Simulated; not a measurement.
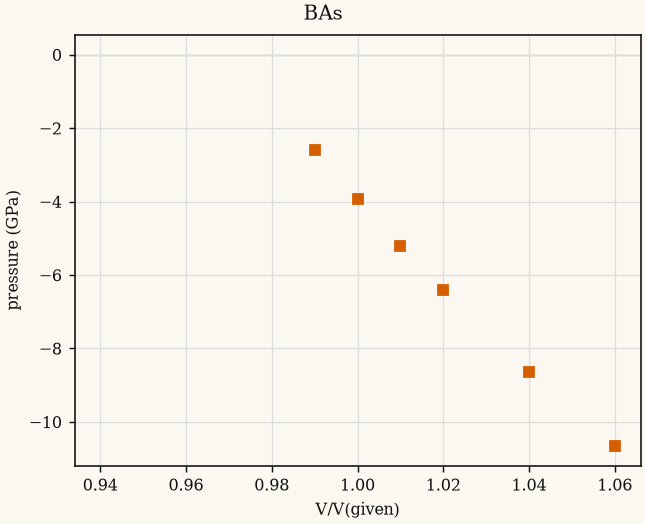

Plotted: pressure against V/V(given) for BAs, space group F-43m (No. 216).

The given structure:
```
B As
1.0
     0.00000    2.38850    2.38850
     2.38850    0.00000    2.38850
     2.38850    2.38850    0.00000
B As
1 1
Direct
  0.00000 0.00000 0.00000
  0.75000 0.75000 0.75000
```

Method: periodic Kohn-Sham DFT of a crystal at fixed atoms, scaled to the stated factor times the given cell; pressure positive in compression. Level: LDA.

method frozen-core PAW; relativity scalar; k mesh 15×15×15; occupations Fermi–Dirac; smearing width 0.03 eV; wave cutoff 420 eV; PAW set soft_2.

V(given) is 13.63 Å³/atom.

The points at V/V(given) 0.94, 0.96 and 0.98 are left out of the plot. What values does the calculation give there?

| V/V(given) | pressure (GPa) |
| --- | --- |
| 0.94 | 5.3 |
| 0.96 | 1.9 |
| 0.98 | −1.2 |

Note: PAW files made with PBE.

Timing: 9 timed runs behind this (inputs of 2 atoms) took 2.5 to 16 s of wall time each (median 3.7 s), on one thread of Intel Xeon 6975P-C (Granite Rapids). The hosts were shared with other jobs. The program was a development build.
